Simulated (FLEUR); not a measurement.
# TaO2 (P4_2/mnm) in FLEUR: a series of runs

One crystal, TaO2, is run at these levels: PBE; tasks: equation of state.

Program: FLEUR MaX-R8.1 (later development tree). These are calculated values, not measurements. Logs are shortened: lines on timing, memory, paths and dates and some standing lists are left out, and cuts for length are marked.

### Step 1. The structure

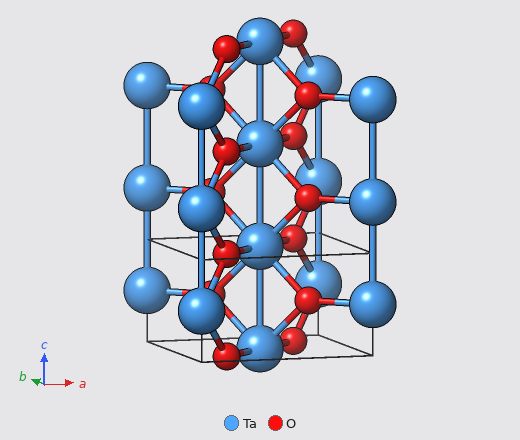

The structure, seen slightly off an axis (tantalum blue, oxygen red).

The cell comes from a database or a generator and needn't be the stable form of this composition.

### Step 2. Equation of state, PBE, 11.30 Å³/atom (volume scaled by 0.94)

The input, inp.xml:

```xml
<?xml version="1.0" encoding="UTF-8" standalone="no"?>
<fleurInput fleurInputVersion="0.39">
   <comment>
      TaO2                                                                                                
   </comment>
   <calculationSetup>
      <cutoffs Kmax="5.5" Gmax="17.0" GmaxXC="17.0" numbands="0"/>
      <scfLoop itmax="60" minDistance="0.00001" maxIterBroyd="15" imix="Anderson" alpha="0.05" precondParam="0.0" spinf="2.0" sdNocoIR="T"/>
      <coreElectrons ctail="T" frcor="F" kcrel="0" coretail_lmax="0"/>
      <xcFunctional name="pbe" relativisticCorrections="F"/>
      <magnetism jspins="1"/>
      <soc l_soc="F" theta="0.0" phi="0.0" spav="F"/>
      <expertModes spex="0" secvar="F"/>
      <geometryOptimization l_f="F" forcealpha="1.0" forcemix="BFGS" epsdisp="0.0005" epsforce="0.0002"/>
      <ldaU l_linMix="F" mixParam="0.05" spinf="1.0"/>
   </calculationSetup>
   <cell>
      <bzIntegration valenceElectrons="78.0" mode="hist" fermiSmearingEnergy="0.00183747">
         <kPointListSelection listName="default-1"/>
         <!-- k-points included here -->
         <xi:include xmlns:xi="http://www.w3.org/2001/XInclude" href="kpts.xml"> </xi:include>
      </bzIntegration>
      <!-- symmetry operations included here -->
      <xi:include xmlns:xi="http://www.w3.org/2001/XInclude" href="sym.xml"> </xi:include>
      <bulkLattice scale="0.9795861087">
         <bravaisMatrix>
            <row-1>    9.4621346058863907     0.0000000000000000     0.0000000000000000</row-1>
            <row-2>    0.0000000000000000     9.4621346058863907     0.0000000000000000</row-2>
            <row-3>    0.0000000000000000     0.0000000000000000     5.4350431966881843</row-3>
         </bravaisMatrix>
      </bulkLattice>
   </cell>
   <atomSpecies>
[... 13 lines left out ...]
         <lo type="SCLO" l="3" n="4" eDeriv="2"/>
      </species>
      <species name="Oxygen (O)" element="O" atomicNumber="8">
         <mtSphere radius="1.31" gridPoints="447" logIncrement="0.023"/>
         <atomicCutoffs lmax="8" lnonsphr="6"/>
         <electronConfig flipSpins="F">
            <coreConfig>(1s1/2)</coreConfig>
            <valenceConfig>(2s1/2) (2p1/2) (2p3/2)</valenceConfig>
            <stateOccupation state="(2p1/2)" spinUp="0.666667" spinDown="0.666667"/>
            <stateOccupation state="(2p3/2)" spinUp="1.333333" spinDown="1.333333"/>
         </electronConfig>
         <energyParameters s="2" p="2" d="3" f="4"/>
         <lo type="SCLO" l="0" n="2" eDeriv="2"/>
         <lo type="SCLO" l="1" n="2" eDeriv="2"/>
         <lo type="SCLO" l="2" n="3" eDeriv="2"/>
      </species>
   </atomSpecies>
   <atomGroups>
      <atomGroup species="Tantalum (Ta)">
         <relPos label="                   1">1.000/2.000 1.000/2.000 .0000000000</relPos>
         <relPos label="                   2">.0000000000 .0000000000 1.000/2.000</relPos>
         <force calculate="T" relaxXYZ="TTT"/>
      </atomGroup>
      <atomGroup species="Oxygen (O)">
         <relPos label="                   3">-.2147240000 -.2147240000 .0000000000</relPos>
         <relPos label="                   4">.2147240000 .2147240000 .0000000000</relPos>
         <relPos label="                   5">.2852760000 -.2852760000 1.000/2.000</relPos>
         <relPos label="                   6">-.2852760000 .2852760000 1.000/2.000</relPos>
         <force calculate="T" relaxXYZ="TTT"/>
      </atomGroup>
   </atomGroups>
   <output dos="F" band="F" slice="F">
      <checks vchk="F" cdinf="F"/>
      <bandDOS minEnergy="-.5*Htr" maxEnergy="0.5*Htr" sigma="0.015" storeEVData="T"/>
      <vacuumDOS vacdos="F" integ="F" star="F" nstars="0" locx1="0.0" locy1="0.0" locx2="0.0" locy2="0.0" nstm="0" tworkf="0.0"/>
      <unfoldingBand unfoldBand="F" supercellX="1" supercellY="1" supercellZ="1"/>
      <plotting iplot="0" polar="F">
         <plot TwoD="T" vec1="  1.0  0.0  0.0" vec2="  0.0  1.0  0.0" vec3="  0.0  0.0  1.0" zero="  0.0  0.0  0.0" file="plot"/>
      </plotting>
      <chargeDensitySlicing numkpt="0" minEigenval="0.0" maxEigenval="0.0" nnne="0" pallst="F"/>
      <specialOutput eonly="F"/>
      <moessbauerParams electricFieldGradient="T" isomerShift="T" coreHyperfine="T" valenceHyperfine="T"/>
      <magneticCircularDichroism mcd="F" energyLo="-10.0" energyUp="0.0"/>
   </output>
  <!-- We include the file relax.xml here to enable relaxations (see documentation) -->
  <xi:include xmlns:xi="http://www.w3.org/2001/XInclude" href="relax.xml"> <xi:fallback/> </xi:include>
</fleurInput>
```

Potentials or basis: all-electron, FLAPW.

Command:

```sh
inpgen -f crystal.txt -profile fastHighL
# inp.xml edited to the form shown
fleur_MPI
```

The log of the run:

```text
Welcome to FLEUR        (www.flapw.de)
      MaX-Release 8.1          (www.max-centre.eu)

 ========== k-point set info ==========
 Selected k-point list: default-1
 k-point list type: mesh
 6 x 6 x 9
 Number of k points: 50

 ------------Calculation Setup---------------------------
 Number of MPI-tasks      :            1
 Number of PE/node        :            1
 Number of OMP-threads    :            1
 Most efficient MPI parallelization for:
           1           2           5          10          25          50
 Additional eigenvalue parallelization possible
 Number of basis functions:         1477
 Approximate size of matrices (H+S) per k-point:         0.033 GB
 --------------------------------------------------------
 Iteration:     1   Distance:      31.09116547 me/bohr^3
 Iteration:     2   Distance:      26.38362268 me/bohr^3
 Iteration:     3   Distance:       8.87700272 me/bohr^3
 Iteration:     4   Distance:       9.23686732 me/bohr^3
 Iteration:     5   Distance:       4.09873564 me/bohr^3
 Iteration:     6   Distance:       0.84197647 me/bohr^3
 Iteration:     7   Distance:       0.45335120 me/bohr^3
 Iteration:     8   Distance:       0.09252717 me/bohr^3
 Iteration:     9   Distance:       0.08741600 me/bohr^3
 Iteration:    10   Distance:       0.01607273 me/bohr^3
 Iteration:    11   Distance:       0.01878972 me/bohr^3
 Iteration:    12   Distance:       0.00226285 me/bohr^3
 Iteration:    13   Distance:       0.00108749 me/bohr^3
 Iteration:    14   Distance:       0.00088150 me/bohr^3
 Iteration:    15   Distance:       0.00004923 me/bohr^3
 Iteration:    16   Distance:       0.00004591 me/bohr^3
 Iteration:    17   Distance:       0.00002393 me/bohr^3
 Iteration:    18   Distance:       0.00000844 me/bohr^3

 ********************************************************************
 Run finished successfully
 Stop message:
   all done
 ********************************************************************
```

Run time: 14 min. Hardware: 1 thread of Arm Neoverse V1, shared host; peak memory 0.16 GiB.

What came out:

```yaml
Free_energy: -858615.3673 eV
Band_gap_on_the_k_mesh: none (metal or under the smearing width)
Valence_electrons_inside_the_program's_atomic_spheres: Ta 23.60; O 4.22 (radii Ta 2.12, O 1.31 bohr)
```

### Step 3. Equation of state, PBE, 11.54 Å³/atom (volume scaled by 0.96)

Changes to inp.xml since step 2:

```diff
@@ -24,3 +24,3 @@
       <xi:include xmlns:xi="http://www.w3.org/2001/XInclude" href="sym.xml"> </xi:include>
-      <bulkLattice scale="0.9795861087">
+      <bulkLattice scale="0.9864848297">
          <bravaisMatrix>
```

Potentials or basis: all-electron, FLAPW.

Command:

```sh
inpgen -f crystal.txt -profile fastHighL
# inp.xml edited to the form shown
fleur_MPI
```

Wall time 16 min (1 thread of Arm Neoverse V1, shared host); peak memory 0.17 GiB.

Results (log left out):

```yaml
Free_energy: -858615.4879 eV
Band_gap_on_the_k_mesh: none (metal or under the smearing width)
Valence_electrons_inside_the_program's_atomic_spheres: Ta 23.57; O 4.21 (radii Ta 2.12, O 1.31 bohr)
```

### Step 4. Equation of state, PBE, 11.78 Å³/atom (volume scaled by 0.98)

Changes to inp.xml since step 3:

```diff
@@ -24,3 +24,3 @@
       <xi:include xmlns:xi="http://www.w3.org/2001/XInclude" href="sym.xml"> </xi:include>
-      <bulkLattice scale="0.9864848297">
+      <bulkLattice scale="0.9932883884">
          <bravaisMatrix>
```

Command:

```sh
inpgen -f crystal.txt -profile fastHighL
# inp.xml edited to the form shown
fleur_MPI
```

Wall time 17 min (1 thread of Arm Neoverse V1, shared host); peak memory 0.17 GiB.

Results (log left out):

```yaml
Free_energy: -858615.5523 eV
Band_gap_on_the_k_mesh: none (metal or under the smearing width)
Valence_electrons_inside_the_program's_atomic_spheres: Ta 23.54; O 4.20 (radii Ta 2.12, O 1.31 bohr)
```

### Step 5. Equation of state, PBE, 12.02 Å³/atom

Changes to inp.xml since step 4:

```diff
@@ -24,3 +24,3 @@
       <xi:include xmlns:xi="http://www.w3.org/2001/XInclude" href="sym.xml"> </xi:include>
-      <bulkLattice scale="0.9932883884">
+      <bulkLattice scale="1.0000000000">
          <bravaisMatrix>
```

Command:

```sh
inpgen -f crystal.txt -profile fastHighL
# inp.xml edited to the form shown
fleur_MPI
```

It took 17 min on 1 thread of Arm Neoverse V1, shared host; peak memory 0.18 GiB.

The run converged. Its results:

* Free energy: -858615.5666 eV
* Band gap on the k mesh: none (metal or under the smearing width)
* Valence electrons inside the program's atomic spheres: Ta 23.51; O 4.19 (radii Ta 2.12, O 1.31 bohr)

### Step 6. Equation of state, PBE, 12.26 Å³/atom (volume scaled by 1.02)

Changes to inp.xml since step 5:

```diff
@@ -24,3 +24,3 @@
       <xi:include xmlns:xi="http://www.w3.org/2001/XInclude" href="sym.xml"> </xi:include>
-      <bulkLattice scale="1.0000000000">
+      <bulkLattice scale="1.0066227096">
          <bravaisMatrix>
```

Potentials or basis: all-electron, FLAPW.

Command:

```sh
inpgen -f crystal.txt -profile fastHighL
# inp.xml edited to the form shown
fleur_MPI
```

Run time: 18 min. Hardware: 1 thread of Arm Neoverse V1, shared host; peak memory 0.18 GiB.

The run converged. Its results:

| Property | Result |
| --- | --- |
| Free energy | -858615.5355 eV |
| Band gap on the k mesh | none (metal or under the smearing width) |
| Valence electrons inside the program's atomic spheres | Ta 23.49; O 4.18 (radii Ta 2.12, O 1.31 bohr) |

### Step 7. Equation of state, PBE, 12.50 Å³/atom (volume scaled by 1.04)

Changes to inp.xml since step 6:

```diff
@@ -24,3 +24,3 @@
       <xi:include xmlns:xi="http://www.w3.org/2001/XInclude" href="sym.xml"> </xi:include>
-      <bulkLattice scale="1.0066227096">
+      <bulkLattice scale="1.0131594038">
          <bravaisMatrix>
```

Command:

```sh
inpgen -f crystal.txt -profile fastHighL
# inp.xml edited to the form shown
fleur_MPI
```

Wall time 19 min (1 thread of Arm Neoverse V1, shared host); peak memory 0.18 GiB.

The run converged. Its results:

- Free energy: -858615.4647 eV
- Band gap on the k mesh: none (metal or under the smearing width)
- Valence electrons inside the program's atomic spheres: Ta 23.47; O 4.17 (radii Ta 2.12, O 1.31 bohr)

### Step 8. Equation of state, PBE, 12.74 Å³/atom (volume scaled by 1.06)

Changes to inp.xml since step 7:

```diff
@@ -24,3 +24,3 @@
       <xi:include xmlns:xi="http://www.w3.org/2001/XInclude" href="sym.xml"> </xi:include>
-      <bulkLattice scale="1.0131594038">
+      <bulkLattice scale="1.0196128224">
          <bravaisMatrix>
```

Command:

```sh
inpgen -f crystal.txt -profile fastHighL
# inp.xml edited to the form shown
fleur_MPI
```

Wall time 20 min (1 thread of Arm Neoverse V1, shared host); peak memory 0.18 GiB.

It converged, with:

| Property | Result |
| --- | --- |
| Free energy | -858615.3565 eV |
| Band gap on the k mesh | none (metal or under the smearing width) |
| Valence electrons inside the program's atomic spheres | Ta 23.44; O 4.16 (radii Ta 2.12, O 1.31 bohr) |

### Step 9. Equation of state, PBE

Potentials or basis: all-electron, FLAPW.

This step only gathers the single runs of the series.

What came out:

```
Equilibrium volume                        : 11.97 Å³/atom
Bulk modulus at fixed shape and positions : 255 GPa
Pressure derivative of the bulk modulus   : 4.3
```

Energy against volume, from the lowest point:
```
volume (Å³/atom)  energy (meV/atom)
          11.297              33.21
          11.537              13.11
          11.778               2.38
          12.018               0.00
          12.258               5.19
          12.499              16.98
          12.739              35.02
```

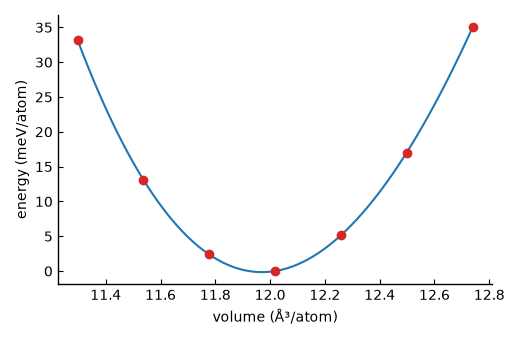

Energy against volume with the fitted curve.

Caveat: the cell was scaled at fixed shape and fractional positions, which overstates the stiffness of a crystal with free parameters, most of all of layers and chains.
